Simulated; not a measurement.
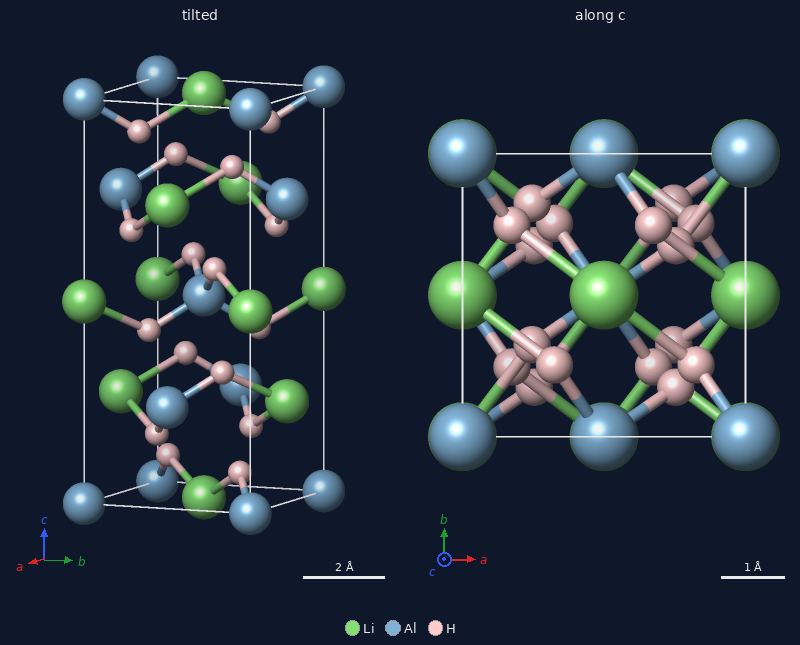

Figure: ball-and-stick view slightly off an axis and along the c axis. Lines trace the edges of the conventional unit cell.

LiAlH$_{4}$, space group I4_1/a (No. 88), a = 4.542 Å, b = 4.542 Å, c = 10.200 Å, α = 90.00°, β = 90.00°, γ = 90.00°. It derives from a structure listed in the Materials Project. Earlier steps of the study may have refined or changed the cell and positions. An electronic-structure calculation with the program was run on it.

This one geometry was computed with an electronic-structure code (DFT, plane waves, PAW) at four levels of theory: r2SCAN, PBE0, HSE06 and PBE.

Question: How does the band gap change with the level of theory?

Answer: PBE: a gap of 3.98 eV, indirect, though the smallest direct gap is only 6 meV larger; r2SCAN: a gap of 4.51 eV, indirect, though the smallest direct gap is only 3 meV larger; HSE06: a gap of 5.03 eV, indirect, though the smallest direct gap is only 3 meV larger; PBE0: a gap of 5.75 eV, indirect, though the smallest direct gap is only 3 meV larger.

Question: Collect the results in a table.

Answer:
| level | cutoff (eV) | k-mesh of the run's cell | gap (eV) | pressure (GPa) |
| --- | --- | --- | --- | --- |
| r2SCAN | 500 | 8×8×8 | 4.51 | 0.3 |
| PBE0 | 420 | 4×4×4 | 5.75 | 0.3 |
| HSE06 | 420 | 4×4×4 | 5.03 | 0.3 |
| PBE | 420 | 8×8×8 | 3.98 | 1.2 |

Gaps are taken on the k-mesh, the band path or extra points of each run.

Wall-clock times with 12 atoms in the input: PBE band structure, 9.3 s; r2SCAN single point, 11 s; HSE06 single point, 37 s; PBE0 single point, 46 s. They ran on one NVIDIA H100 GPU, with 2 threads of AMD EPYC 7R13 (Zen 3). This isn't a like-for-like benchmark. The hosts were shared, and the program was a development build.
